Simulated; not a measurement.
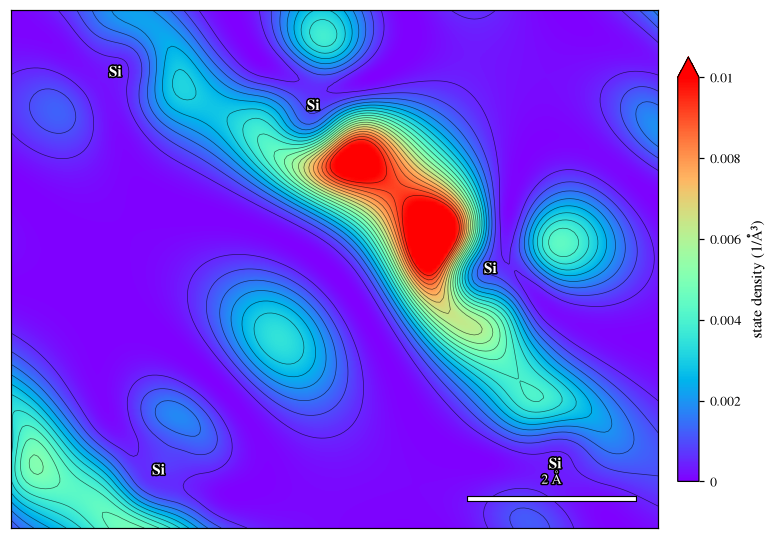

The picture shows: A silicon vacancy in Si (64-site supercell, relaxed). Density of the Kohn–Sham states between −0.28 and −0.13 eV from the Fermi level (set midway between the highest filled and lowest empty level), scaled to one electron: a map on a plane through the defect site (centre) and two of its neighbours; periodic copies of the defect may show near the edges.

Host space group I4/mmm; k mesh 1×1×1 (Γ alone, too coarse to place levels well against the band edges), Gaussian smearing of 0.05 eV; spin-polarised. The host cell comes from a database of computed structures, not from a measurement. The defect started at one place with small seeded moments; other sites and spin states weren't tried.

All numbers below come from DFT PBE, scalar-relativistic, plane waves, PAW.

Core electrons are frozen (PAW), so the fields are smoothed inside the atomic spheres.

**Is this a localised defect state, and where does it sit?**

The summed density of these states is partly localised: about 55 % of it stands above the even share that like atoms far from the site hold, and about 35 % lies on the four atoms within 2.4 Å of the site, out of 63. The largest shares are on two Si atoms 2.4 Å from the site (25 % together). Shares are sums over atomic cells sized by the Bader volumes. Projected on a minimal set of atomic orbitals, a measure other than the cells, its character is Si 3p (90 %) and Si 3s (10 %). The window holds 2 spin-orbitals, filled, all of one spin. The perfect supercell's gap on this k mesh is 1.3 eV (semilocal functionals narrow gaps, and a coarse mesh can miss the band edges).

Run times: 12 s (state densities), 5.8 s (perfect supercell) and 6.6 min (neutral defect), on 4 threads of Intel(R) Xeon(R) Platinum 8259CL CPU @ 2.50GHz (Skylake/Cascade Lake), with other jobs on the host.
